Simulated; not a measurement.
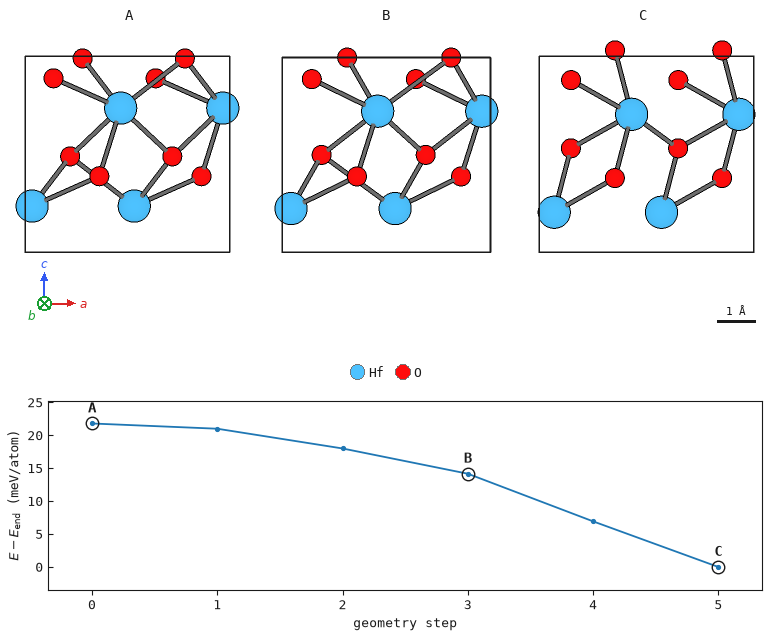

Frames of a relaxation of a crystal of HfO2 (set up in Pca2_1), marked on the history of the run. A ball-and-stick model of the cell of the calculation, seen along the b axis.

Case: volume × 1.06, shape and atoms relaxed.

Method: DFT PBE, scalar-relativistic, plane waves, PAW.

Input file:
```yaml
crystal:
  lattice:
    - [5.4179944665, 0.0, 0.0]
    - [0.0, 5.1544267532, 0.0]
    - [0.0, 0.0, 5.1957601472]
  atoms:
    - { symbol: Hf, position: [0.033282823, 0.2643984635, 0.2357496753] }
    - { symbol: Hf, position: [0.466717177, 0.2643984635, 0.7357496753] }
    - { symbol: Hf, position: [0.533282823, 0.7356015365, 0.2357496753] }
    - { symbol: Hf, position: [0.966717177, 0.7356015365, 0.7357496753] }
    - { symbol: O, position: [0.3622044361, 0.0610286228, 0.387899911] }
    - { symbol: O, position: [0.1377955639, 0.0610286228, 0.887899911] }
    - { symbol: O, position: [0.7193074751, 0.469281319, 0.4893504137] }
    - { symbol: O, position: [0.7806925249, 0.469281319, 0.9893504137] }
    - { symbol: O, position: [0.2806925249, 0.530718681, 0.9893504137] }
    - { symbol: O, position: [0.2193074751, 0.530718681, 0.4893504137] }
    - { symbol: O, position: [0.8622044361, 0.9389713772, 0.387899911] }
    - { symbol: O, position: [0.6377955639, 0.9389713772, 0.887899911] }
basis:
  ecutwfc: 420
kpoints:
  mp_grid: { grid: [4, 6, 6] }
hamiltonian:
  xc: pbe
scf:
  occupations: { method: gaussian, width: 0.02 }
output:
  forces: true
  stress: true
  eigenvalues: true
relax:
  adjacent_minimum: "off"
  f_tol: 0.01
  max_steps: 30
  cell: { stress_tol: 0.1, fix: [volume] }
```

Command:
```bash
dft run input.yaml --threads 4 --pin off --max-ram 10240MiB --backend cpu --events-out ev --progress --plain --runs-dir out
```

> Describe the path.

The run was cut off at its time limit before the relaxation converged, so the last structure is only a point on the way. Over 5 geometry steps the energy falls by 21.8 meV per atom. The largest force component goes from 0.1 to 0.1 eV/Å. Pressure: −10.72 GPa at the start and 6.97 GPa at the end. The largest moves relative to the cell, 0.53 Å, are those of O7, O8, O9 and O10. O8 goes along [3 2 2]. By element the largest moves are O 0.53 Å, Hf 0.27 Å. The drawn cell changes at constant volume: a 5.418 → 5.688 Å (+5.0 %), b 5.154 → 4.909 Å (−4.8 %), c unchanged at 5.196 Å. Near-neighbour distances that change, for instance: Hf1–O7 2.397 → 3.232 Å, Hf1–Hf2 3.502 → 3.311 Å, Hf1–O9 2.307 → 2.158 Å, Hf1–O8 2.151 → 2.033 Å. Near contacts open, among them: Hf1–O7 (2.40 → 3.23 Å), Hf2–O8 (2.40 → 3.23 Å), Hf3–O10 (2.40 → 3.23 Å), Hf4–O9 (2.40 → 3.23 Å). Bond angles that change, for instance: O5–Hf3–O7 119.5° → 96.7°, O7–Hf3–O12 134.2° → 155.3°, Hf1–O8–Hf3 109.4° → 127.5°. The space group stays Pca2_1 (No. 29). Cost: 6.4 min on 4 threads of AMD EPYC (Zen 3), on a shared host, peak memory 0.87 GiB. From step 0 to 3: O atoms move most (0.20 Å), energy −7.6 meV per atom. From step 3 to 5: O atoms move most (0.33 Å), energy −14.2 meV per atom.

```csv
step,"E − E(0), meV/atom","largest force component, eV/Å","pressure, GPa"
0,0.00,0.1004,-10.72
1,-0.80,0.1089,-10.30
2,-3.80,0.1239,-7.83
3,-7.64,0.0978,-3.49
4,-14.87,0.2704,3.67
5,-21.81,0.1000,6.97
```
